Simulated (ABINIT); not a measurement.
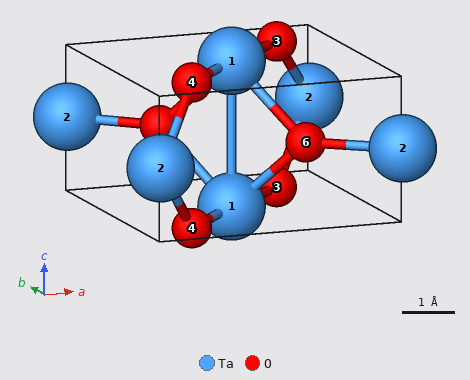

Fig. 1: The structure as given in the input (ball-and-stick view of the cell of the calculation, seen slightly off an axis; atoms are numbered from 1 in the order of the input). An atom can appear more than once, as a periodic image. Near neighbours in the periodic cell (some may lie outside the picture): Ta has 6 O at 1.94 to 2.16 Å and 2 Ta at 2.88 Å; O has 3 Ta at 1.94 to 2.16 Å.

Single-point calculation, with input and output: TaO2

The run: single-point calculation of TaO2 (P1, 6 atoms in the cell). Method and program: Kohn-Sham DFT of a periodic cell, BLYP, PseudoDojo NC SR PBE v0.5 standard, no spin polarisation (ABINIT 10.8.3).

The structure derives from a Materials Project entry.

### Input file
```
pp_dirpath "./"
pseudos "Ta.upf, O.upf"

acell 5.007146 5.007146 2.876101 Angstrom
rprim
     1.0000000000     0.0000000000     0.0000000000
     0.0000000000     1.0000000000     0.0000000000
     0.0000000000     0.0000000000     1.0000000000
ntypat 2
znucl 73 8
natom 6
typat 1 1 2 2 2 2
xred
     0.4911620000     0.4997330000    -0.0005060000
     0.0075020000     0.0049860000     0.5027980000
     0.7855870000     0.7793040000    -0.0067800000
     0.2198870000     0.2219730000    -0.0141900000
     0.2796850000     0.7199280000     0.5077600000
     0.7122430000     0.2794570000     0.4877080000
chkprim 0
chksymtnons 0
tolsym 1.0e-6

ecut 42.0

kptopt 1
ngkpt 3 3 4
nshiftk 1
shiftk 0.0 0.0 0.0

ixc -106131

nband 30
occopt 6
tsmear 0.00183747

nstep 100
tolvrs 1.0e-10

iomode 3
prtwf 0
prtden 0
prteig 0
prtebands 0
enunit 1
```

Run on 1 thread of AMD EPYC (Zen 5), 16 GiB of memory available, shared host.

Command:
```bash
abinit run.abi > log 2>&1
```

### Log
```
.Version 10.8.3 of ABINIT
 Symmetries : space group P1 (#  1); Bravais aP (primitive triclinic)
================================================================================
 Values of the parameters that define the memory need of the present run
     intxc =       0    ionmov =       0      iscf =       7    lmnmax =       8
     lnmax =       8     mgfft =      60  mpssoang =       4    mqgrid =    3001
     natom =       6  nloc_mem =       1    nspden =       1   nspinor =       1
    nsppol =       1      nsym =       1    n1xccc =    2501    ntypat =       2
    occopt =       6   xclevel =       2
       mpw =        6360          nfft =      115200          nkpt =          19
================================================================================
================================================================================

--------------------------------------------------------------------------------
------------- Echo of variables that govern the present computation ------------
--------------------------------------------------------------------------------
 -outvars: echo values of preprocessed input variables --------
            acell      9.4621346124E+00  9.4621346124E+00  5.4350432004E+00 Bohr
              amu      1.80947900E+02  1.59994000E+01
          chkprim           0
      chksymtnons           0
             ecut      4.20000000E+01 Hartree
           enunit           1
              ixc     -106131
         kptrlatt        3    0    0      0    3    0      0    0    4
          kptrlen      2.17401728E+01
            natom           6
            nband          30
            ngfft          60      60      32
             nkpt          19
            nstep         100
             nsym           1
           ntypat           2
           occopt           6
           prtden           0
        prtebands           0
           prteig           0
            prtwf           0
          spgroup           1
           tolsym      1.00000000E-06
           tolvrs      1.00000000E-10
           tsmear      1.83747000E-03 Hartree
            typat      1  1  2  2  2  2
           xangst      2.4593198437E+00  2.5022360920E+00 -1.4553071060E-03
                       3.7563609292E-02  2.4965629956E-02  1.4460978306E+00
                       3.9335488047E+00  3.9020889064E+00 -1.9499964780E-02
                       1.1010063125E+00  1.1114512191E+00 -4.0811873190E-02
                       1.4004236290E+00  3.6047846055E+00  1.4603690438E+00
                       3.5663046885E+00  1.3992819997E+00  1.4026974665E+00
            xcart      4.6474409605E+00  4.7285409163E+00 -2.7501318594E-03
                       7.0984933862E-02  4.7178203178E-02  2.7327288511E+00
                       7.4333299438E+00  7.3738793520E+00 -3.6849592899E-02
                       2.0806003935E+00  2.1003384063E+00 -7.7123263014E-02
                       2.6464171191E+00  6.8120556473E+00  2.7596975355E+00
                       6.7393391428E+00  2.6442597524E+00  2.6507140492E+00
             xred      4.9116200000E-01  4.9973300000E-01 -5.0600000000E-04
                       7.5020000000E-03  4.9860000000E-03  5.0279800000E-01
                       7.8558700000E-01  7.7930400000E-01 -6.7800000000E-03
                       2.1988700000E-01  2.2197300000E-01 -1.4190000000E-02
                       2.7968500000E-01  7.1992800000E-01  5.0776000000E-01
                       7.1224300000E-01  2.7945700000E-01  4.8770800000E-01
            znucl       73.00000    8.00000

================================================================================

 chkinp: Checking input parameters for consistency.

================================================================================
== DATASET  1 ==================================================================

--- !DatasetInfo
iteration_state: {dtset: 1, }
dimensions: {natom: 6, nkpt: 19, mband: 30, nsppol: 1, nspinor: 1, nspden: 1, mpw: 6360, }
cutoff_energies: {ecut:  42.0, pawecutdg:  -1.0, }
electrons: {nelect:   5.00000000E+01, charge:   0.00000000E+00, occopt:   6.00000000E+00, tsmear:   1.83747000E-03, }
meta: {optdriver: 0, ionmov: 0, optcell: 0, iscf: 7, paral_kgb: 0, }
...

 Real(R)+Recip(G) space primitive vectors, cartesian coordinates (Bohr,Bohr^-1):
 R(1)=  9.4621346  0.0000000  0.0000000  G(1)=  0.1056844  0.0000000  0.0000000
 R(2)=  0.0000000  9.4621346  0.0000000  G(2)=  0.0000000  0.1056844  0.0000000
 R(3)=  0.0000000  0.0000000  5.4350432  G(3)=  0.0000000  0.0000000  0.1839912
 Unit cell volume ucvol=  4.8661024E+02 bohr^3
 Angles (23,13,12)=  9.00000000E+01  9.00000000E+01  9.00000000E+01 degrees

 getcut: wavevector=  0.0000  0.0000  0.0000  ngfft=  60  60  32
         ecut(hartree)=     42.000   => boxcut(ratio)=   2.01817

--- Pseudopotential description ------------------------------------------------
- pspini: atom type   1  psp file is ./Ta.upf
12 -101130 3 -1 1450                          pspcod,pspxc,lmax,lloc,mmax
     nproj     2     2     2     2

- pspini: atom type   2  psp file is ./O.upf
12 -101130 2 -1 936                           pspcod,pspxc,lmax,lloc,mmax
     nproj     2     2     1     0

   3.40770576E+03                                ecore*ucvol(ha*bohr**3)
--------------------------------------------------------------------------------

================================================================================

--- !BeginCycle
iteration_state: {dtset: 1, }
solver: {iscf: 7, nstep: 100, nline: 4, wfoptalg: 0, }
tolerances: {tolvrs: 1.00E-10, }
...

     iter   Etot(hartree)      deltaE(h)  residm     vres2
 ETOT  1  -195.56165902580    -1.956E+02 1.102E-01 2.188E+03
 ETOT  2  -194.27229975725     1.289E+00 2.719E-02 7.080E+03
 ETOT  3  -196.26110975096    -1.989E+00 2.028E-02 1.581E+02
 ETOT  4  -196.28246925956    -2.136E-02 1.918E-02 6.192E+01
 ETOT  5  -196.28424324934    -1.774E-03 3.709E-03 5.974E+01
 ETOT  6  -196.28855132070    -4.308E-03 3.499E-03 2.321E+01
 ETOT  7  -196.29147609631    -2.925E-03 8.433E-04 9.653E-01
 ETOT  8  -196.29163825887    -1.622E-04 8.616E-04 1.025E-01
 ETOT  9  -196.29165135656    -1.310E-05 3.830E-04 2.745E-02
 ETOT 10  -196.29165581039    -4.454E-06 3.882E-04 1.584E-03
 ETOT 11  -196.29165594904    -1.386E-07 1.661E-04 2.269E-04
 ETOT 12  -196.29165597582    -2.678E-08 1.537E-04 1.159E-05
 ETOT 13  -196.29165597650    -6.768E-10 7.009E-05 9.614E-06
 ETOT 14  -196.29165597762    -1.123E-09 5.127E-05 2.331E-06
 ETOT 15  -196.29165597779    -1.728E-10 2.901E-05 2.914E-07
 ETOT 16  -196.29165597782    -2.748E-11 1.576E-05 1.161E-09
 ETOT 17  -196.29165597782     7.958E-13 1.189E-05 3.801E-10
 ETOT 18  -196.29165597782     8.811E-13 5.329E-06 2.118E-11

 At SCF step   18       vres2   =  2.12E-11 < tolvrs=  1.00E-10 =>converged.

 Cartesian components of stress tensor (hartree/bohr^3)
  sigma(1 1)= -1.24842199E-04  sigma(3 2)=  7.42563492E-06
  sigma(2 2)= -1.21890144E-04  sigma(3 1)= -4.39963815E-05
  sigma(3 3)= -2.26622072E-04  sigma(2 1)= -2.29680528E-05

--- !ResultsGS
iteration_state: {dtset: 1, }
comment   : Summary of ground state results
lattice_vectors:
- [  9.4621346,   0.0000000,   0.0000000, ]
- [  0.0000000,   9.4621346,   0.0000000, ]
- [  0.0000000,   0.0000000,   5.4350432, ]
lattice_lengths: [   9.46213,    9.46213,    5.43504, ]
lattice_angles: [ 90.000,  90.000,  90.000, ] # degrees, (23, 13, 12)
lattice_volume:   4.8661024E+02
convergence: {deltae:  8.811E-13, res2:  2.118E-11, residm:  5.329E-06, diffor: null, }
etotal    :  -1.96291656E+02
entropy   :   0.00000000E+00
fermie    :   3.68080785E-01
cartesian_stress_tensor: # hartree/bohr^3
- [ -1.24842199E-04,  -2.29680528E-05,  -4.39963815E-05, ]
- [ -2.29680528E-05,  -1.21890144E-04,   7.42563492E-06, ]
- [ -4.39963815E-05,   7.42563492E-06,  -2.26622072E-04, ]
pressure_GPa:   4.6422E+00
xred      :
- [  4.9116E-01,   4.9973E-01,  -5.0600E-04, Ta]
- [  7.5020E-03,   4.9860E-03,   5.0280E-01, Ta]
- [  7.8559E-01,   7.7930E-01,  -6.7800E-03,  O]
- [  2.1989E-01,   2.2197E-01,  -1.4190E-02,  O]
- [  2.7969E-01,   7.1993E-01,   5.0776E-01,  O]
- [  7.1224E-01,   2.7946E-01,   4.8771E-01,  O]
cartesian_forces: # hartree/bohr
- [  3.37698848E-02,   1.18824071E-02,   1.60810141E-03, ]
- [ -3.23032064E-02,  -1.04115443E-02,  -4.12750396E-03, ]
- [  1.60919652E-02,   1.89152832E-02,   3.45753472E-04, ]
- [ -2.16709554E-02,  -2.05668544E-02,   4.47403937E-03, ]
- [  1.78850838E-02,  -1.61740475E-02,  -6.04152284E-03, ]
- [ -1.37727720E-02,   1.63547558E-02,   3.74113255E-03, ]
force_length_stats: {min:   2.17062977E-02, max:   3.58354951E-02, mean:   2.86062018E-02, }
...

 Integrated electronic density in atomic spheres:
 ------------------------------------------------
 Atom  Sphere_radius  Integrated_density
    1        2.00000          9.16007240
    2        2.00000          9.15935837
    3        2.00000          6.29251385
    4        2.00000          6.39440665
    5        2.00000          6.36598297
    6        2.00000          6.31359218
================================================================================

 ----iterations are completed or convergence reached----

 Mean square residual over all n,k,spin=   32.043E-09; max=  53.289E-07
 reduced coordinates (array xred) for    6 atoms
       0.491162000000      0.499733000000     -0.000506000000
       0.007502000000      0.004986000000      0.502798000000
       0.785587000000      0.779304000000     -0.006780000000
       0.219887000000      0.221973000000     -0.014190000000
       0.279685000000      0.719928000000      0.507760000000
       0.712243000000      0.279457000000      0.487708000000
 rms dE/dt=  1.5788E-01; max dE/dt=  3.0566E-01; dE/dt below (all hartree)
    1      -0.319531931541     -0.112430516346     -0.008737468782
    2       0.305660552031      0.098517853582      0.022435794212
    3      -0.152261076546     -0.178976536788     -0.001876553195
    4       0.205056761042      0.194608764008     -0.024313965379
    5      -0.169227806081      0.153043434012      0.032838569480
    6       0.130323086576     -0.154748481929     -0.020330585174

 cartesian coordinates (angstrom) at end:
    1      2.45931984365200     2.50223609201800    -0.00145530710600
    2      0.03756360929200     0.02496562995600     1.44609783059800
    3      3.93354880470200     3.90208890638400    -0.01949996478000
    4      1.10100631250200     1.11145121905800    -0.04081187319000
    5      1.40042362901000     3.60478460548800     1.46036904376000
    6      3.56630468847800     1.39928199972200     1.40269746650800

 cartesian forces (hartree/bohr) at end:
    1      0.03376988479619     0.01188240712845     0.00160810141158
    2     -0.03230320644379    -0.01041154434952    -0.00412750396350
    3      0.01609196518856     0.01891528323602     0.00034575347168
    4     -0.02167095535987    -0.02056685436809     0.00447403936681
    5      0.01788508378495    -0.01617404749113    -0.00604152283779
    6     -0.01377277196605     0.01635475584426     0.00374113255123
 frms,max,avg= 1.6785836E-02 3.3769885E-02  -3.450E-07 -2.557E-07 -4.842E-07 h/b

 cartesian forces (eV/Angstrom) at end:
    1      1.73651729583523     0.61101794155459     0.08269189935097
    2     -1.66109766258071    -0.53538313643661    -0.21224478746406
    3      0.82748212031397     0.97266297155609     0.01777935836286
    4     -1.11436532954745    -1.05759017380875     0.23006435436786
    5      0.91968798583334    -0.83170296201824    -0.31066759523532
    6     -0.70822440985438     0.84099535915291     0.19237677061769
 frms,max,avg= 8.6316241E-01 1.7365173E+00  -1.774E-05 -1.315E-05 -2.490E-05 e/A
 length scales=  9.462134612435  9.462134612435  5.435043200449 bohr
              =  5.007146000000  5.007146000000  2.876101000000 angstroms
 Fermi (or HOMO) energy (eV) =  10.01599   Average Vxc (eV)= -11.08882
 Eigenvalues (   eV  ) for nkpt=  19  k points:
 kpt#   1, nband= 30, wtk=  0.02778, kpt=  0.0000  0.0000  0.0000 (reduced coord)
 -60.10407  -60.09880  -26.77053  -26.76115  -26.54279  -26.53882  -26.23370  -26.20709
 -11.31035  -10.49017   -9.47426   -9.39040    0.51083    0.99826    1.76294    3.76952
   3.82668    4.20183    4.24817    5.42762    5.74559    5.84877    6.12749    6.74038
   7.80737    8.22199   10.15618   11.43240   11.44230   12.72314
 prteigrs : prtvol=0 or 1, do not print more k-points.

--- !EnergyTerms
iteration_state     : {dtset: 1, }
comment             : Components of total free energy in Hartree
kinetic             :  7.86357452695479E+01
hartree             :  3.76631190865444E+01
xc                  : -4.60456125756322E+01
Ewald energy        : -1.38606385543632E+02
psp_core            :  7.00294707093936E+00
local_psp           : -1.33887940917297E+02
non_local_psp       : -1.05342100702441E+00
internal            : -1.96291548616553E+02
'-kT*entropy'       : -1.07361263477612E-04
total_energy        : -1.96291655977817E+02
total_energy_eV     : -5.34136806767560E+03
band_energy         : -1.95353691362460E+01
...

 Cartesian components of stress tensor (hartree/bohr^3)
  sigma(1 1)= -1.24842199E-04  sigma(3 2)=  7.42563492E-06
  sigma(2 2)= -1.21890144E-04  sigma(3 1)= -4.39963815E-05
  sigma(3 3)= -2.26622072E-04  sigma(2 1)= -2.29680528E-05

-Cartesian components of stress tensor (GPa)         [Pressure=  4.6422E+00 GPa]
- sigma(1 1)= -3.67298431E+00  sigma(3 2)=  2.18469722E-01
- sigma(2 2)= -3.58613185E+00  sigma(3 1)= -1.29441823E+00
- sigma(3 3)= -6.66745154E+00  sigma(2 1)= -6.75743443E-01

== END DATASET(S) ==============================================================
================================================================================

 -outvars: echo values of variables after computation  --------
            acell      9.4621346124E+00  9.4621346124E+00  5.4350432004E+00 Bohr
           etotal     -1.9629165598E+02
            fcart      3.3769884796E-02  1.1882407128E-02  1.6081014116E-03
                      -3.2303206444E-02 -1.0411544350E-02 -4.1275039635E-03
                       1.6091965189E-02  1.8915283236E-02  3.4575347168E-04
                      -2.1670955360E-02 -2.0566854368E-02  4.4740393668E-03
                       1.7885083785E-02 -1.6174047491E-02 -6.0415228378E-03
                      -1.3772771966E-02  1.6354755844E-02  3.7411325512E-03
           strten     -1.2484219912E-04 -1.2189014394E-04 -2.2662207169E-04
                       7.4256349240E-06 -4.3996381478E-05 -2.2968052803E-05
           xangst      2.4593198437E+00  2.5022360920E+00 -1.4553071060E-03
                       3.7563609292E-02  2.4965629956E-02  1.4460978306E+00
                       3.9335488047E+00  3.9020889064E+00 -1.9499964780E-02
                       1.1010063125E+00  1.1114512191E+00 -4.0811873190E-02
                       1.4004236290E+00  3.6047846055E+00  1.4603690438E+00
                       3.5663046885E+00  1.3992819997E+00  1.4026974665E+00
             xred      4.9116200000E-01  4.9973300000E-01 -5.0600000000E-04
                       7.5020000000E-03  4.9860000000E-03  5.0279800000E-01
                       7.8558700000E-01  7.7930400000E-01 -6.7800000000E-03
                       2.1988700000E-01  2.2197300000E-01 -1.4190000000E-02
                       2.7968500000E-01  7.1992800000E-01  5.0776000000E-01
                       7.1224300000E-01  2.7945700000E-01  4.8770800000E-01
 Calculation completed.
```

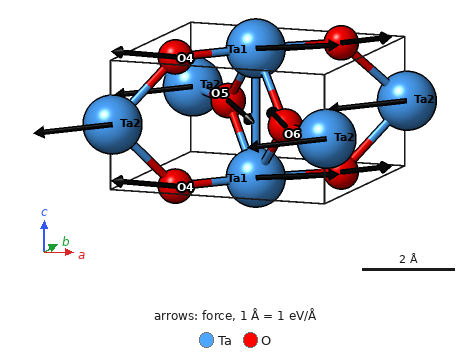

Fig. 2: Forces on the atoms as black arrows (ball-and-stick view of the cell of the calculation, seen slightly off an axis; atoms are numbered from 1 in the order of the input). The largest act on Ta1 (1.84 eV/Å); Ta2 (1.76 eV/Å); O4 (1.55 eV/Å); O3, O5 (1.28 eV/Å), among others. 

### Results in brief

```json
{"quantity": "outcome", "value": "converged"}
{"quantity": "space group (tolerance 0.01 Å)", "value": "P1 (1)"}
{"quantity": "electrons treated", "value": "50"}
{"quantity": "free energy", "value": "−5341.3681 eV"}
{"quantity": "Fermi energy", "value": "10.016 eV"}
{"quantity": "gap on the k-point mesh", "value": "none (metallic)"}
{"quantity": "pressure", "value": "4.64 GPa"}
{"quantity": "largest force (length of the vector)", "value": "1.843 eV/Å"}
{"quantity": "wall time", "value": "2.4 min"}
{"quantity": "peak memory", "value": "0.14 GiB"}
```

### Notes

Spin–orbit coupling is left out, which matters for Ta. The k-point mesh may be coarse for a cell of this size, so the results may not be converged.
